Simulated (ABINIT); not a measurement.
**Optical-spectrum calculation, with input and output: C (part 1 of 2)**

C (Fd-3m, 2 atoms in the cell), computed with Kohn-Sham DFT of a periodic cell, PBE, PseudoDojo NC SR PBE v0.4.1 standard, no spin polarisation (ABINIT 10.8.3).

The structure derives from an entry of the Crystallography Open Database.

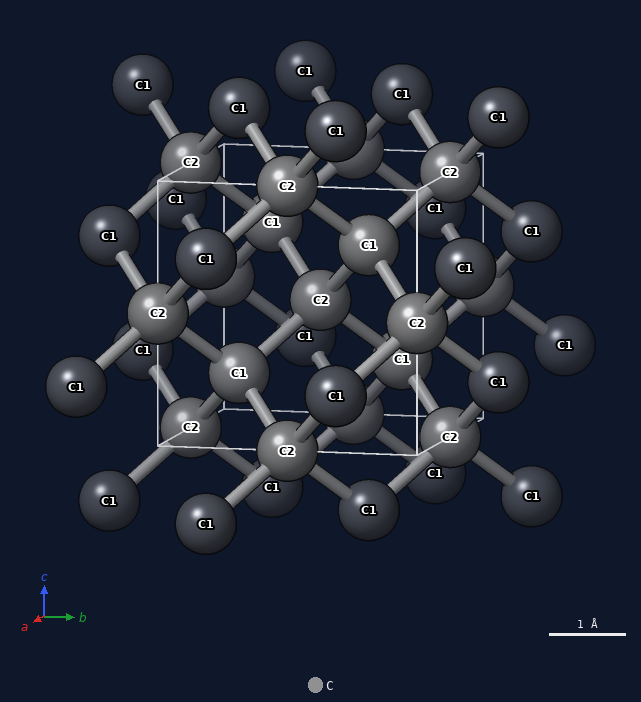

The input geometry (ball-and-stick view of the cell 4 times as large as that of the calculation, set on its symmetry axes, seen slightly off an axis; neighbours outside the cell are drawn fainter; atoms are numbered from 1 in the order of the input). An atom can appear more than once, as a periodic image. Near neighbours in the periodic cell (some may lie outside the picture): C has 4 C at 1.54 Å.

**Key numbers**

```json
{"quantity": "outcome", "value": "converged"}
{"quantity": "space group (tolerance 0.01 Å)", "value": "Fd-3m (227)"}
{"quantity": "electrons treated", "value": "8"}
{"quantity": "free energy", "value": "−327.4891 eV"}
{"quantity": "Fermi energy", "value": "10.112 eV"}
{"quantity": "pressure", "value": "−4.06 GPa"}
{"quantity": "largest force (length of the vector)", "value": "under 0.001 eV/Å"}
{"quantity": "hardware", "value": "1 thread of Arm Neoverse V1, 24 GiB of memory available, shared host"}
```

**Notes**

Points of doubt noted for this run: cutoff too low for stress.

**Input**
```
# Datasets
ndtset 3

# Pseudopotentials
pp_dirpath "./"
pseudos "C.upf"

# Structure
acell 2.5220660407 2.5220660407 2.5220660407 Angstrom
rprim
     0.0000000000     0.7071067812     0.7071067812
     0.7071067812     0.0000000000     0.7071067812
     0.7071067812     0.7071067812     0.0000000000
ntypat 1
znucl 6
natom 2
typat 1 1
xred
            3/4            3/4            3/4
            1/2            1/2            1/2

# Plane-wave basis
ecut 31.0

# k points
ngkpt 8 8 8
nshiftk 4
shiftk
     0.5000000000     0.5000000000     0.5000000000
     0.5000000000     0.0000000000     0.0000000000
     0.0000000000     0.5000000000     0.0000000000
     0.0000000000     0.0000000000     0.5000000000
istwfk *1

# Exchange and correlation
ixc 11

# Bands and occupations
occopt 1

# SCF cycle
nstep 80
diemac 6.0

# Output
iomode 3
prteig 0
prtebands 0

# Dataset 1: ground state
nband1 4
tolvrs1 1.0e-12
prtden1 1
prtwf1 0
kptopt1 1

# Dataset 2: empty bands at fixed density
iscf2 -2
getden2 1
nband2 20
nbdbuf2 4
tolwfr2 1.0e-12
nstep2 120
prtden2 0
kptopt2 1

# Dataset 3: wave functions and velocity matrix elements in the full zone
optdriver3 8
wfk_task3 "wfk_optics_fullbz"
getwfk3 2
nband3 16
kptopt3 1
prtevk3 1
inclvkb3 2
```

**File optic.abi**
```
&FILES
 ddkfile_1 = 'runo_DS3_1_EVK.nc',
 ddkfile_2 = 'runo_DS3_2_EVK.nc',
 ddkfile_3 = 'runo_DS3_3_EVK.nc',
 wfkfile = 'runo_DS3_WFK.nc'
/
&PARAMETERS
 broadening = 0.001837,
 domega = 0.002,
 maxomega = 0.8,
 scissor = 0.018375,
 tolerance = 0.002
/
&COMPUTATIONS
 num_lin_comp = 1,
 lin_comp = 11,
 num_nonlin_comp = 0
/
```

Launch command:
```bash
abinit run.abi > log 2>&1
optic optic.abi > optic.log 2>&1
```

**Output**
```
.Version 10.8.3 of ABINIT
 DATASET    1 : space group Fd -3 m (#227); Bravais cF (face-center cubic)
================================================================================
 Values of the parameters that define the memory need for DATASET  1.
     intxc =       0    ionmov =       0      iscf =       7    lmnmax =       4
     lnmax =       4     mgfft =      24  mpssoang =       2    mqgrid =    3001
     natom =       2  nloc_mem =       1    nspden =       1   nspinor =       1
    nsppol =       1      nsym =      48    n1xccc =    2501    ntypat =       1
    occopt =       1   xclevel =       2
       mpw =         640          nfft =       13824          nkpt =          60
================================================================================
================================================================================

 DATASET    2 : space group Fd -3 m (#227); Bravais cF (face-center cubic)
================================================================================
 Values of the parameters that define the memory need for DATASET  2.
     intxc =       0    ionmov =       0      iscf =      -2    lmnmax =       4
     lnmax =       4     mgfft =      24  mpssoang =       2    mqgrid =    3001
     natom =       2  nloc_mem =       1    nspden =       1   nspinor =       1
    nsppol =       1      nsym =      48    n1xccc =    2501    ntypat =       1
    occopt =       1   xclevel =       2
       mpw =         640          nfft =       13824          nkpt =          60
================================================================================
================================================================================

 DATASET    3 : space group Fd -3 m (#227); Bravais cF (face-center cubic)
================================================================================
 Values of the parameters that define the memory need for DATASET  3.
     intxc =       0    ionmov =       0      iscf =       7    lmnmax =       4
     lnmax =       4     mgfft =      24  mpssoang =       2    mqgrid =    3001
     natom =       2  nloc_mem =       1    nspden =       1   nspinor =       1
    nsppol =       1      nsym =      48    n1xccc =    2501    ntypat =       1
    occopt =       1   xclevel =       2
       mpw =         640          nfft =       13824          nkpt =          60
================================================================================
================================================================================

--------------------------------------------------------------------------------
------------- Echo of variables that govern the present computation ------------
--------------------------------------------------------------------------------
 -outvars: echo values of preprocessed input variables --------
            acell      4.7660140884E+00  4.7660140884E+00  4.7660140884E+00 Bohr
              amu      1.20110000E+01
           diemac      6.00000000E+00
             ecut      3.10000000E+01 Hartree
           getden1          0
           getden2          1
           getden3          0
           getwfk1          0
           getwfk2          0
           getwfk3          2
             iscf1          7
             iscf2         -2
             iscf3          7
              ixc          11
           jdtset        1    2    3
                       outvar_i_n : Printing only first  50 k-points.
         kptrlatt        8   -8    8     -8    8    8     -8   -8    8
          kptrlen      5.39212941E+01
            natom           2
            nband1          4
            nband2         20
            nband3         16
           nbdbuf1          0
           nbdbuf2          4
           nbdbuf3          0
           ndtset           3
            ngfft          24      24      24
             nkpt          60
            nstep1         80
            nstep2        120
            nstep3         80
             nsym          48
           ntypat           1
        optdriver1          0
        optdriver2          0
        optdriver3          8
           prtden1          1
           prtden2          0
           prtden3          1
        prtebands           0
           prteig           0
           prtevk1          0
           prtevk2          0
           prtevk3          1
            prtwf1          0
            prtwf2          1
            prtwf3          1
            rprim      0.0000000000E+00  7.0710678120E-01  7.0710678120E-01
                       7.0710678120E-01  0.0000000000E+00  7.0710678120E-01
                       7.0710678120E-01  7.0710678120E-01  0.0000000000E+00
           shiftk      5.00000000E-01  5.00000000E-01  5.00000000E-01
          spgroup         227
           tolvrs1     1.00000000E-12
           tolvrs2     0.00000000E+00
           tolvrs3     0.00000000E+00
           tolwfr1     0.00000000E+00
           tolwfr2     1.00000000E-12
           tolwfr3     0.00000000E+00
            typat      1  1
         wfk_task1          0
         wfk_task2          0
         wfk_task3          7
                       outvars : Printing only first  50 k-points.
           xangst      2.6750550000E+00  2.6750550000E+00  2.6750550000E+00
                       1.7833700000E+00  1.7833700000E+00  1.7833700000E+00
            xcart      5.0551213218E+00  5.0551213218E+00  5.0551213218E+00
                       3.3700808812E+00  3.3700808812E+00  3.3700808812E+00
             xred      7.5000000000E-01  7.5000000000E-01  7.5000000000E-01
                       5.0000000000E-01  5.0000000000E-01  5.0000000000E-01
            znucl        6.00000

================================================================================

 chkinp: Checking input parameters for consistency, jdtset=   1.

 chkinp: Checking input parameters for consistency, jdtset=   2.

 chkinp: Checking input parameters for consistency, jdtset=   3.

================================================================================
== DATASET  1 ==================================================================

--- !DatasetInfo
iteration_state: {dtset: 1, }
dimensions: {natom: 2, nkpt: 60, mband: 4, nsppol: 1, nspinor: 1, nspden: 1, mpw: 640, }
cutoff_energies: {ecut:  31.0, pawecutdg:  -1.0, }
electrons: {nelect:   8.00000000E+00, charge:   0.00000000E+00, occopt:   1.00000000E+00, tsmear:   1.00000000E-02, }
meta: {optdriver: 0, ionmov: 0, optcell: 0, iscf: 7, paral_kgb: 0, }
...

 Exchange-correlation functional for the present dataset will be:
  GGA: Perdew-Burke-Ernzerhof functional - ixc=11
  J.P.Perdew, K.Burke, M.Ernzerhof, PRL 77, 3865 (1996)

 Real(R)+Recip(G) space primitive vectors, cartesian coordinates (Bohr,Bohr^-1):
 R(1)=  0.0000000  3.3700809  3.3700809  G(1)= -0.1483644  0.1483644  0.1483644
 R(2)=  3.3700809  0.0000000  3.3700809  G(2)=  0.1483644 -0.1483644  0.1483644
 R(3)=  3.3700809  3.3700809  0.0000000  G(3)=  0.1483644  0.1483644 -0.1483644
 Unit cell volume ucvol=  7.6551017E+01 bohr^3
 Angles (23,13,12)=  6.00000000E+01  6.00000000E+01  6.00000000E+01 degrees

 getcut: wavevector=  0.0000  0.0000  0.0000  ngfft=  24  24  24
         ecut(hartree)=     31.000   => boxcut(ratio)=   2.00914

--- Pseudopotential description ------------------------------------------------
- pspini: atom type   1  psp file is ./C.upf
   6.00000   4.00000  171031                  znucl, zion, pspdat
12 -101130 1 -1 1248                          pspcod,pspxc,lmax,lloc,mmax
     nproj     2     2

   6.90154688E+01                                ecore*ucvol(ha*bohr**3)
--------------------------------------------------------------------------------

================================================================================

--- !BeginCycle
iteration_state: {dtset: 1, }
solver: {iscf: 7, nstep: 80, nline: 4, wfoptalg: 0, }
tolerances: {tolvrs: 1.00E-12, }
...
```
